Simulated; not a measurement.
**Energy of GaN along a shift of atoms along one path**

System: GaN (Imm2, 2 atoms in the cell).
Method: DFT PBE, scalar-relativistic, plane waves, PAW, no spin polarisation.

The 7 runs differ only in the geometry, by a shift of atoms along one path in a fixed cell. The shift s is measured from run 4: N2 moves along the Cartesian direction (0.00, 1.00, 0.00), and Ga1 with it in fixed proportion. The structure derives from a Materials Project entry.

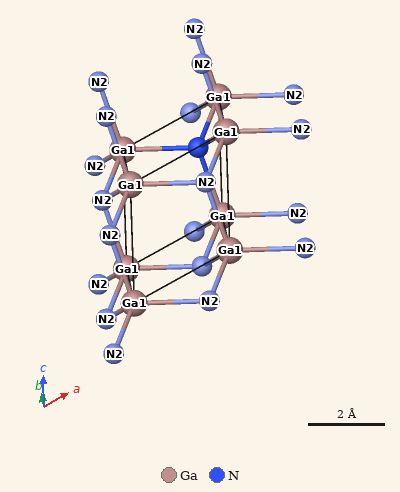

Figure 1. The structure of run 4 (ball-and-stick view of the cell of the calculation, seen at an oblique angle; neighbours outside the cell are drawn fainter; atoms are numbered from 1 in the order of the input). An atom can appear more than once, as a periodic image.

**Input of run 4**
```yaml
crystal:
  lattice:
    - [0.0, 2.2742384928, 2.2742384928]
    - [2.2742384928, 0.0, 2.2742384928]
    - [2.2742384928, 2.2742384928, 0.0]
  atoms:
    - { symbol: Ga, position: [-0.0013250257, 0.0013250257, -0.0013250257] }
    - { symbol: "N", position: [0.7565956143, 0.7434043857, 0.7565956143] }
basis:
  ecutwfc: 420
kpoints:
  mp_grid: { grid: [10, 10, 10] }
hamiltonian:
  xc: pbe
scf:
  occupations: { method: gaussian, width: 0.05 }
output:
  forces: true
  stress: true
  eigenvalues: true
```

Command:
```bash
dft run input.yaml --threads 2 --pin off --max-ram 5120MiB --backend cpu --events-out ev --progress --plain --runs-dir out
```

Run 2 differs from it as follows:
```diff
-    - { symbol: Ga, position: [-0.0013250257, 0.0013250257, -0.0013250257] }
-    - { symbol: "N", position: [0.7565956143, 0.7434043857, 0.7565956143] }
+    - { symbol: Ga, position: [0.0026500515, -0.0026500515, 0.0026500515] }
+    - { symbol: "N", position: [0.7368087713, 0.7631912287, 0.7368087713] }
```

**Results, with one run withheld**

| run | shift s of N2 (Å) | free energy per atom, from the lowest run given (meV) | pressure (GPa) | gap on the mesh (eV) | force along the path (eV/Å) |
| --- | --- | --- | --- | --- | --- |
| 1 | −0.1500 | 57.71 | 1.88 | 1.33 | 1.929 |
| 2 | −0.0900 | ? | ? | ? | ? |
| 3 | −0.0150 | 0.00 | 0.03 | 1.51 | −0.247 |
| 4 | 0.0000 | 2.78 | 0.12 | 1.47 | −0.494 |
| 5 | 0.0450 | 22.16 | 0.74 | 1.39 | −1.225 |
| 6 | 0.0600 | 32.24 | 1.06 | 1.37 | −1.464 |
| 7 | 0.0750 | 44.10 | 1.44 | 1.35 | −1.699 |

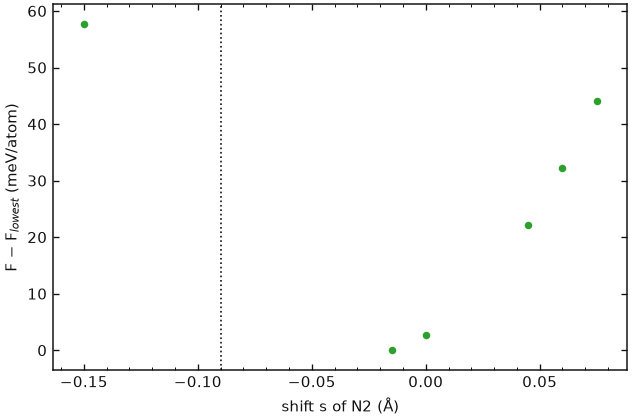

Figure 2. Free energy per atom of the runs given; the dotted line marks run 2.

Fit the runs given and predict run 2.

A cubic polynomial in the coordinate, fitted to the 6 runs given, misses them by at most 0.02 meV per atom. With x = s − 0.0025, it reads F = 3.4449 + 268.61 x + 4051.5 x² − 283.66 x³ (meV per atom). At run 2 it gives 13.49 meV per atom, and the run itself gives 13.87. The slope of the fit gives a force −dF/ds of 0.976 eV/Å along the path (summed over the atoms that move), and the printed forces give 0.984 eV/Å. The fit has its minimum at s = −0.0305 Å. The gap on the mesh lies between 1.33 eV (run 1) and 1.51 eV (run 3); run 2 has 1.42 eV. These are gaps of this functional on this mesh, which can miss the band edges; they aren't the measured gap.

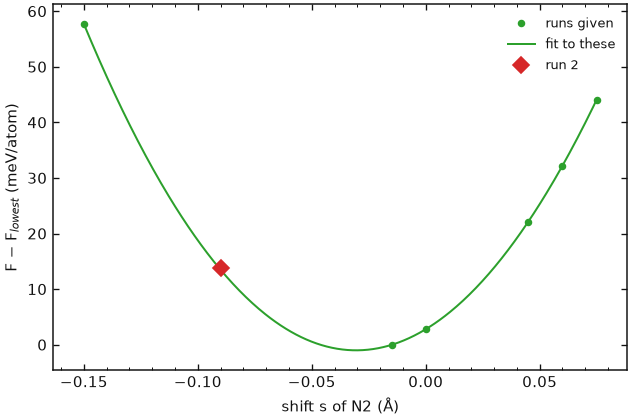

Figure 3. The fit and the withheld run.

**Output, shortened to warnings, some set-up lines, iterations and results (run 2)**
```
Basis set: ecut = 420 eV, 459 PW (Γ), exchange–correlation on 48×48×48 points (8 copies of the dense FFT grid, shifted against one another)
Symmetry: 4 space group operations
k-points: 171 of 1000 (time reversal used)
Initial density: superposition of atomic densities (neutral atoms: chi_scale 0, normalization atom), corrected by the library's trained network
[...]
SCF iter   1: F=—  HF=-4167.877999 eV  |F-HF|=—  |Δ(HF+E_count)|=         —  Δρ=6.78e-4  dr2=4.76e-5  ethr=1.77e-3  ⟨swp⟩=5.1  Hψ=11714  notcnv=0
SCF iter   2: F=—  HF=-4167.878287 eV  |F-HF|=—  |Δ(HF+E_count)|=   2.88e-4  Δρ=3.69e-4  dr2=1.29e-5  ethr=2.64e-7  ⟨swp⟩=2.6  Hψ=5268  notcnv=0
SCF iter   3: F=—  HF=-4167.878334 eV  |F-HF|=—  |Δ(HF+E_count)|=   4.70e-5  Δρ=1.15e-4  dr2=1.12e-6  ethr=7.16e-8  ⟨swp⟩=2.0  Hψ=3761  notcnv=0
SCF iter   4: F=—  HF=-4167.878337 eV  |F-HF|=—  |Δ(HF+E_count)|=   3.46e-6  Δρ=2.79e-5  dr2=1.06e-7  ethr=6.25e-9  ⟨swp⟩=2.0  Hψ=3762  notcnv=0
SCF iter   5: F=-4167.878337 eV  HF=-4167.878337 eV  |F-HF|=2.40e-8  |Δ(HF+E_count)|=   7.91e-8  Δρ=1.15e-5  dr2=1.16e-8  ethr=5.90e-10  ⟨swp⟩=2.0  Hψ=3762  notcnv=0
SCF iter   6: F=-4167.878337 eV  HF=-4167.878337 eV  |F-HF|=3.14e-10  |Δ(HF+E_count)|=   2.62e-8  Δρ=2.33e-6  dr2=5.04e-10  ethr=6.43e-11  ⟨swp⟩=1.5  Hψ=6795  notcnv=0
SCF 1 converged in 6 iterations: F = -4167.878337 eV  dr2 = 5.04e-10
SCF converged after 6 iterations
Free energy (F): -4167.878337 eV
Harris-Foulkes:  -4167.878337 eV  (|F-HF|=3.14e-10)
Internal energy: -4167.878337 eV  (E = F + TS)
E sigma→0 (E₀):  -4167.878337 eV
Fermi energy:    10.072744 eV
--- Per-component energies (eV) ---
  E_band       = -12.369028
  E_kinetic    = 246.057993
  E_local      = -1972.172840  (includes V_loc(G=0)·N_el)
  E_nonlocal   = 474.219445
  E_hartree    = 905.248811
  E_xc         = -128.428812
  E_vxc        = -133.638474  (∫ρ·V_xc dr)
  E_paw        = -2120.274507  (= ΣΔE_a)
  E_vpaw       = -437.331978  (= ΣTr[D̂ρ^β])
  E_aug_tail   = 0.000007  (compensation charges beyond the density's cutoff)
  E_ewald      = -1572.528436
  E_smearing   = -0.000000  (= −TS)
  E_closure    = -0.000000  (closes the sum)
  Σ components = -4167.878337   (vs F -4167.878337, Δ=0.00e0)
--- Forces (eV/Å), atoms counted from 1 ---
  atom   1  Ga    -0.00000000    -0.81907740     0.00000000
  atom   2  N      0.00000000     0.81907730     0.00000000
  max |Σ_I F_I| component: 1.00e-7 eV/Å
--- Stress (GPa, compression-positive) ---
        0.679102      -0.000000      -3.547178
       -0.000000       0.072668       0.000000
       -3.547178       0.000000       0.679102
  P = ⅓ Tr σ = 0.4770 GPa (4.770 kbar)
```

Timing: 7 timed runs behind this (PBE single point; inputs of 2 atoms) took 2.4 s of wall time each, on 2 threads of Arm Neoverse V2. The hosts were shared, so the times are rough. The program was a development build.
